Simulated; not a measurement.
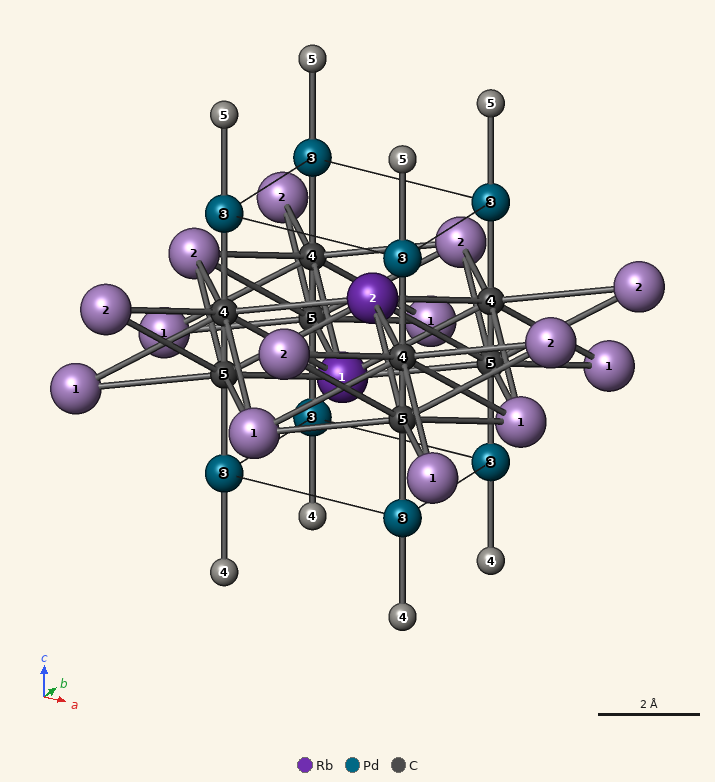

Figure 1. The structure as given in the input (ball-and-stick view of the cell of the calculation, seen slightly off an axis; neighbours outside the cell are drawn fainter; atoms are numbered from 1 in the order of the input). An atom can appear more than once, as a periodic image.

**Run report: Rb2PdC2, band-structure calculation**

The run: band-structure calculation of Rb2PdC2 (P-3m1, 5 atoms in the cell). Method and program: DFT, PBE with spin-orbit coupling, plane waves, PAW.

The structure derives from a Materials Project entry. The geometry comes from this level: r2SCAN. Figures and captions count atoms from 1; the log counts them from 0 in places.

## Input file
```yaml
crystal:
  lattice:
    - [5.3819525531, 0.0, 0.0]
    - [-2.6909762765, 4.660907633, 0.0]
    - [0.0, 0.0, 5.2739796937]
  atoms:
    - { symbol: Rb, position: [0.3333333333, 0.6666666667, 0.283057953] }
    - { symbol: Rb, position: [0.6666666667, 0.3333333333, 0.716942047] }
    - { symbol: Pd, position: [0.0, 0.0, 0.0] }
    - { symbol: C, position: [0.0, 0.0, 0.6196111077] }
    - { symbol: C, position: [0.0, 0.0, 0.3803888923] }
kpoints:
  mp_grid: { grid: [6, 6, 6] }
  band_path:
    path:
      - [0.0, 0.0, 0.0]
      - [0.5, 0.0, 0.0]
      - [0.3333333333, 0.3333333333, 0.0]
      - [0.0, 0.0, 0.5]
      - [0.5, 0.0, 0.5]
      - [0.3333333333, 0.3333333333, 0.5]
      - [0.0, 0.5, 0.5]
    npoints: 1
hamiltonian:
  xc: pbe
scf:
  occupations: { method: fixed }
  n_extra_bands: 10
magnetization:
  noncollinear: true
  spin_orbit: true
output:
  forces: true
  stress: true
  eigenvalues: true
```

Hardware: 4 threads of Intel Xeon (Sapphire Rapids), 32 GiB of memory available, shared host.

Command:
```bash
dft run input.yaml --threads 4 --pin off --max-ram 5529MiB --backend cpu --events-out ev --progress --plain --runs-dir out
```

## What the program printed
```
scf.n_extra_bands = 10 over 44 filled bands (N_el = 44.0): the run solves 54 bands
Engine: dft, x86_64-unknown-linux-gnu
Pseudopotentials: kind: paw_fr
Pseudopotential: Rb, paw_fr, valence charge 9, recommended cutoff 420 eV (normal), Rb.paw#standard-fr
Pseudopotential: Pd, paw_fr, valence charge 18, recommended cutoff 420 eV (normal), Pd.paw#standard-fr
Pseudopotential: C, paw_fr, valence charge 4, recommended cutoff 420 eV (normal), C.paw#standard-fr
Functional definition: PBE
  parameter kappa = 0.804
  parameter beta = 0.06672455060314922
  exchange = pbe_x(kappa = kappa, mu = beta*pi^2/3)
  correlation = pbe_c(beta = beta)
non-collinear run that drives no moment, with spin-orbit: no starting moment large enough to seed its density (crystal.atoms[].spin), no starting occupations that ask for one, no magnetisation constraint and no magnetic field, so the semilocal B_xc is pinned to zero
Crystal: 5 atoms, lattice volume = 132.297 Å³
Basis set: ecut = 420 eV, 2579 PW (Γ), exchange–correlation on 72×72×72 points (8 copies of the dense FFT grid, shifted against one another)
Bands: 54, of which v1, the nominal top of the filled ones, is band 44 counted from 1 (43 counted from 0)
Symmetry: 12 space group operations + 12 with time reversal
Magnetic group: BNS 164.86 (UNI 1316), of the structure as read, at distance tolerance 5.1e-5 Å
k-points: 34 of 216
Projection manifold: j_resolved (fully-relativistic pseudo-atomic orbitals)
Non-local potential: Rb, projectors of the file, l = 0: 3, l = 1: 4, l = 2: 4
Non-local potential: Pd, projectors of the file, l = 0: 2, l = 1: 4, l = 2: 4, l = 3: 2
Non-local potential: C, projectors of the file, l = 0: 2, l = 1: 4, l = 2: 2
PAW form: soft (Blöchl's): semilocal exchange-correlation on the pseudo side does not see the compensation charge
PAW one-centre angular grid: Rb, 110 points (default); XC on 64 Gauss nodes
PAW one-centre angular grid: Pd, 590 points (default); XC on 64 Gauss nodes
PAW one-centre angular grid: C, 110 points (default); XC on 64 Gauss nodes
Initial density: superposition of atomic densities (chi_scale 0.1, normalization cell, long waves kept (reshape's long-wave potential 0.00 eV rms))
Initial wavefunctions: pseudopotential atomic-orbital guess
Functional: x = pbe(κ = 0.804, μ = 0.2195149727645171), c = pbe(β = 0.06672455060314922)
SCF iter   1: F=—  HF=-14028.219912 eV  |F-HF|=—  |Δ(HF+E_count)|=         —  Δρ=2.82e-1  dr2=2.03e2  dr2_m=0.00e0 (ungated)  ethr=3.10e-3  |M|=0.00e0 ∫|m|=0.00e0 μB  |m|>n=0.0e0 m-floor=0.0e0 τ_xc=0.0e0  β_m=0.30  ⟨swp⟩=7.1  Hψ=4237  notcnv=0  defer=190
preconditioner: auto → Resta (q_TF=auto, 2.271 Å⁻¹)  ε∞=4.2  [insulator: Δε(μ)=0.013 eV  Ē_g=9.924 eV  n_scr=20 (ndim 8)  ℏωp=17.7 eV  f_vac=0.000  ε∞_Penn≈4.2]
spin=Noncollinear: Resta preconditioning applied to the charge; magnetization (m_x, m_y, m_z) channels mix plain (no charge-response kernel on spin).
SCF iter   2: F=—  HF=-14016.663002 eV  |F-HF|=—  |Δ(HF+E_count)|=    1.16e1  Δρ=1.12e-1  dr2=1.85e1  dr2_m=0.00e0 (ungated)  ethr=3.10e-3  |M|=0.00e0 ∫|m|=0.00e0 μB  |m|>n=0.0e0 m-floor=0.0e0 τ_xc=0.0e0  β_m=0.27  ⟨swp⟩=4.8  Hψ=2829  notcnv=0  defer=194
SCF iter   3: F=—  HF=-14013.279695 eV  |F-HF|=—  |Δ(HF+E_count)|=    3.38e0  Δρ=5.66e-2  dr2=4.79e0  dr2_m=0.00e0 (ungated)  ethr=3.10e-3  |M|=0.00e0 ∫|m|=0.00e0 μB  |m|>n=0.0e0 m-floor=0.0e0 τ_xc=0.0e0  β_m=0.61  ⟨swp⟩=3.0  Hψ=2017  notcnv=0  defer=188
SCF iter   4: F=—  HF=-14012.381143 eV  |F-HF|=—  |Δ(HF+E_count)|=   8.99e-1  Δρ=1.37e-2  dr2=2.46e-1  dr2_m=0.00e0 (ungated)  ethr=3.10e-3  |M|=0.00e0 ∫|m|=0.00e0 μB  |m|>n=0.0e0 m-floor=0.0e0 τ_xc=0.0e0  β_m=0.79  ⟨swp⟩=3.1  Hψ=2008  notcnv=0  defer=194
SCF iter   5: F=—  HF=-14012.364558 eV  |F-HF|=—  |Δ(HF+E_count)|=   1.66e-2  Δρ=2.91e-3  dr2=1.71e-2  dr2_m=0.00e0 (ungated)  ethr=5.59e-4  |M|=0.00e0 ∫|m|=0.00e0 μB  |m|>n=0.0e0 m-floor=0.0e0 τ_xc=0.0e0  β_m=0.84  ⟨swp⟩=2.3  Hψ=1549  notcnv=0  defer=198
SCF iter   6: F=—  HF=-14012.370575 eV  |F-HF|=—  |Δ(HF+E_count)|=   6.02e-3  Δρ=9.85e-4  dr2=2.08e-3  dr2_m=0.00e0 (ungated)  ethr=3.88e-5  |M|=0.00e0 ∫|m|=0.00e0 μB  |m|>n=0.0e0 m-floor=0.0e0 τ_xc=0.0e0  β_m=0.92  ⟨swp⟩=3.2  Hψ=1527  notcnv=0  defer=204
SCF iter   7: F=—  HF=-14012.373273 eV  |F-HF|=—  |Δ(HF+E_count)|=   2.70e-3  Δρ=3.55e-4  dr2=3.89e-4  dr2_m=0.00e0 (ungated)  ethr=4.72e-6  |M|=0.00e0 ∫|m|=0.00e0 μB  |m|>n=0.0e0 m-floor=0.0e0 τ_xc=0.0e0  β_m=0.96  ⟨swp⟩=3.9  Hψ=1534  notcnv=0  defer=204
SCF iter   8: F=—  HF=-14012.373714 eV  |F-HF|=—  |Δ(HF+E_count)|=   4.40e-4  Δρ=2.60e-4  dr2=2.13e-4  dr2_m=0.00e0 (ungated)  ethr=8.85e-7  |M|=0.00e0 ∫|m|=0.00e0 μB  |m|>n=0.0e0 m-floor=0.0e0 τ_xc=0.0e0  β_m=0.97  ⟨swp⟩=2.6  Hψ=1340  notcnv=0  defer=204
SCF iter   9: F=—  HF=-14012.373748 eV  |F-HF|=—  |Δ(HF+E_count)|=   3.45e-5  Δρ=2.15e-4  dr2=1.37e-4  dr2_m=0.00e0 (ungated)  ethr=4.84e-7  |M|=0.00e0 ∫|m|=0.00e0 μB  |m|>n=0.0e0 m-floor=0.0e0 τ_xc=0.0e0  β_m=0.98  ⟨swp⟩=2.0  Hψ=1001  notcnv=0  defer=202
SCF iter  10: F=—  HF=-14012.373725 eV  |F-HF|=—  |Δ(HF+E_count)|=   2.29e-5  Δρ=2.29e-5  dr2=1.40e-6  dr2_m=0.00e0 (ungated)  ethr=3.12e-7  |M|=0.00e0 ∫|m|=0.00e0 μB  |m|>n=0.0e0 m-floor=0.0e0 τ_xc=0.0e0  β_m=0.99  ⟨swp⟩=2.0  Hψ=1175  notcnv=0  defer=194
SCF iter  11: F=—  HF=-14012.373848 eV  |F-HF|=—  |Δ(HF+E_count)|=   1.23e-4  Δρ=4.13e-6  dr2=3.09e-8  dr2_m=0.00e0 (ungated)  ethr=2.27e-10  |M|=0.00e0 ∫|m|=0.00e0 μB  |m|>n=0.0e0 m-floor=0.0e0 τ_xc=0.0e0  β_m=1.00  ⟨swp⟩=15.9  Hψ=6645  notcnv=0
SCF iter  12: F=-14012.373848 eV  HF=-14012.373848 eV  |F-HF|=4.38e-10  |Δ(HF+E_count)|=   4.30e-8  Δρ=1.29e-6  dr2=2.70e-9  dr2_m=0.00e0 (ungated)  ethr=7.02e-11  |M|=0.00e0 ∫|m|=0.00e0 μB  |m|>n=0.0e0 m-floor=0.0e0 τ_xc=0.0e0  ⟨swp⟩=2.7  Hψ=3118  notcnv=0
SCF 1 converged in 12 iterations: F = -14012.373848 eV  dr2 = 2.70e-9
  greatest PAW one-centre occupation: 0.999 electrons in one spin orbital (limit 2), on the Pd atom at site 2 (counted from 0), in its partial waves of l = 0
```

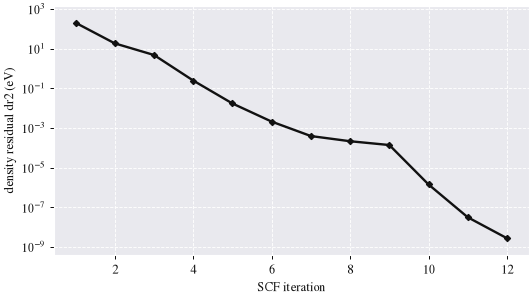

Figure 2. Convergence of the self-consistent field: density residual dr2 against the SCF iteration. The residual falls at every step.

```
NSCF: frozen V_eff on 7 k-points
SCF converged after 12 iterations
Magnetization: |M| = 0.0000 μB,  M = (+0.0000, +0.0000, +0.0000) μB
Absolute magnetization: 0.0000 μB (∫|m|)
  site 0: m = (+0.0000, +0.0000, +0.0000) μB, |m| = 0.0000 μB  (R = 1.30 Å)
  site 1: m = (+0.0000, +0.0000, +0.0000) μB, |m| = 0.0000 μB  (R = 1.30 Å)
  site 2: m = (+0.0000, +0.0000, +0.0000) μB, |m| = 0.0000 μB  (R = 0.83 Å)
  site 3: m = (+0.0000, +0.0000, +0.0000) μB, |m| = 0.0000 μB  (R = 0.52 Å)
  site 4: m = (+0.0000, +0.0000, +0.0000) μB, |m| = 0.0000 μB  (R = 0.52 Å)
Free energy (F): -14012.373848 eV
Harris-Foulkes:  -14012.373848 eV  (|F-HF|=4.38e-10)
Internal energy: -14012.373848 eV  (E = F + TS)
E sigma→0 (E₀):  -14012.373848 eV
Fermi energy:    5.496847 eV
--- Per-component energies (eV) ---
  E_band       = -526.459194
  E_kinetic    = 1075.769965
  E_local      = -4973.404472  (includes V_loc(G=0)·N_el)
  E_nonlocal   = 617.089505
  E_hartree    = 1887.184607
  E_xc         = -525.729922
  E_vxc        = -603.895672  (∫ρ·V_xc dr)
  E_paw        = -9186.677749  (= ΣΔE_a)
  E_vpaw       = -416.390240  (= ΣTr[D̂ρ^β])
  E_aug_tail   = 0.000220  (compensation charges beyond the density's cutoff)
  E_ewald      = -2906.606002
  E_smearing   = -0.000000  (= −TS)
  E_closure    = -0.000000  (closes the sum)
  Σ components = -14012.373848   (vs F -14012.373848, Δ=0.00e0)
--- Forces (eV/Å), atoms counted from 1 ---
  atom   1  Rb    -0.00000000     0.00000000    -0.02263341
  atom   2  Rb    -0.00000000     0.00000000     0.02263341
  atom   3  Pd     0.00000000    -0.00000000     0.00000000
  atom   4  C      0.00000000     0.00000000     0.58015692
  atom   5  C     -0.00000000    -0.00000000    -0.58015692
  max |Σ_I F_I| component: 1.11e-16 eV/Å
--- Stress (GPa, compression-positive) ---
        0.770294       0.000000       0.000000
       -0.000000       0.770294       0.000000
        0.000000       0.000000       1.553367
  P = ⅓ Tr σ = 1.0313 GPa (10.313 kbar)
--- Band table (eV; the first three rows and the last of 34) ---
  k-point 0: bands = ["-77.6376", "-77.6376", "-46.4904", "-46.4904", "-42.1535", "-42.1535", "-41.8660", "-41.8660", "-21.4782", "-21.4782", "-21.3996", "-21.3996", "-7.6688", "-7.6688", "-6.2932", "-6.2932", "-6.0451", "-6.0451", "-5.4838", "-5.4838", "-5.4042", "-5.4042", "-5.1686", "-5.1686", "-5.1486", "-5.1486", "0.4278", "0.4278", "0.7821", "0.7821", "3.0308", "3.0308", "3.0618", "3.0618", "3.4659", "3.4659", "3.5940", "3.5940", "4.0721", "4.0721", "4.1888", "4.1888", "4.4851", "4.4851", "9.1689", "9.1689", "9.1982", "9.1982", "10.4216", "10.4216", "10.4662", "10.4662", "10.5553", "10.5553"]
  k-point 1: bands = ["-77.6376", "-77.6376", "-46.4904", "-46.4904", "-42.1535", "-42.1535", "-41.8660", "-41.8660", "-21.4746", "-21.4746", "-21.4029", "-21.4029", "-7.6420", "-7.6420", "-6.2799", "-6.2799", "-6.0630", "-6.0630", "-5.4684", "-5.4684", "-5.3901", "-5.3901", "-5.1954", "-5.1954", "-5.1618", "-5.1618", "-0.4593", "-0.4593", "1.8217", "1.8217", "2.6165", "2.6165", "2.6767", "2.6767", "3.9885", "3.9885", "4.0242", "4.0242", "4.2010", "4.2010", "4.3174", "4.3174", "4.4860", "4.4860", "9.0620", "9.0620", "9.3095", "9.3095", "9.3945", "9.3945", "9.5500", "9.5500", "11.2603", "11.2603"]
  k-point 2: bands = ["-77.6376", "-77.6376", "-46.4904", "-46.4904", "-42.1535", "-42.1535", "-41.8660", "-41.8660", "-21.4659", "-21.4659", "-21.4110", "-21.4110", "-7.5866", "-7.5866", "-6.2433", "-6.2433", "-6.1090", "-6.1090", "-5.4233", "-5.4233", "-5.3551", "-5.3551", "-5.2624", "-5.2624", "-5.1952", "-5.1952", "-1.1732", "-1.1732", "2.2521", "2.2521", "2.3178", "2.3178", "2.9047", "2.9047", "4.1145", "4.1145", "4.2124", "4.2124", "4.4711", "4.4711", "4.9112", "4.9112", "5.0363", "5.0363", "8.2640", "8.2640", "8.3545", "8.3545", "9.1016", "9.1016", "9.9831", "9.9831", "11.1720", "11.1720"]
  k-point 33: bands = ["-77.6376", "-77.6376", "-46.4904", "-46.4904", "-42.1535", "-42.1535", "-41.8660", "-41.8660", "-21.4365", "-21.4365", "-21.4364", "-21.4364", "-7.6600", "-7.6600", "-6.2586", "-6.2586", "-6.1655", "-6.1655", "-5.4920", "-5.4920", "-5.3155", "-5.3155", "-5.2313", "-5.2313", "-5.1302", "-5.1302", "-1.3109", "-1.3109", "2.1646", "2.1646", "2.2063", "2.2063", "3.5911", "3.5911", "4.1228", "4.1228", "4.4911", "4.4911", "4.6675", "4.6675", "5.3429", "5.3429", "5.4634", "5.4634", "7.4585", "7.4585", "7.5084", "7.5084", "10.1023", "10.1023", "10.1092", "10.1092", "10.7198", "10.7198"]
```

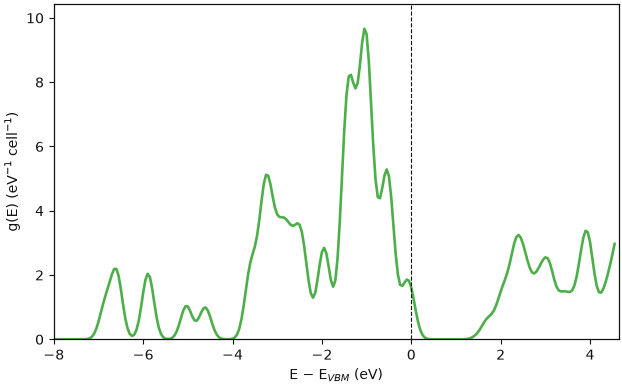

Figure 3. Density of states (the curve is built from the levels of the k mesh with Gaussians 0.3 eV wide, which also blur the band edges), with energies from the valence-band top. There is a gap of 1.50 eV on the k-point mesh. Small ripples come from the finite k-point mesh.

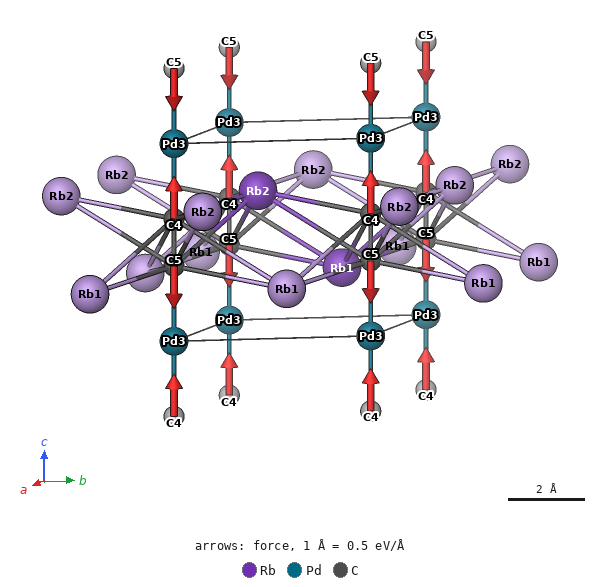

Figure 4. Forces on the atoms as red arrows (ball-and-stick view of the cell of the calculation, seen slightly off an axis; neighbours outside the cell are drawn fainter; atoms are numbered from 1 in the order of the input); the smallest are left out. The largest act on C4, C5 (0.58 eV/Å). The geometry is not a stationary point of this energy.

## Key numbers

| quantity | value |
| --- | --- |
| outcome | converged |
| space group (tolerance 0.01 Å) | P-3m1 (164) |
| electrons treated | 44 |
| free energy | −14012.3738 eV |
| Fermi energy | 5.497 eV |
| gap on the k-point mesh | 1.50 eV |
| net moment of the cell | 0.00 μB |
| integrated absolute moment | 0.00 μB |
| pressure | 1.03 GPa |
| largest force (length of the vector) | 0.580 eV/Å |
| wall time | 12 s (CPU time 45 s) |
| peak memory | 0.98 GiB |
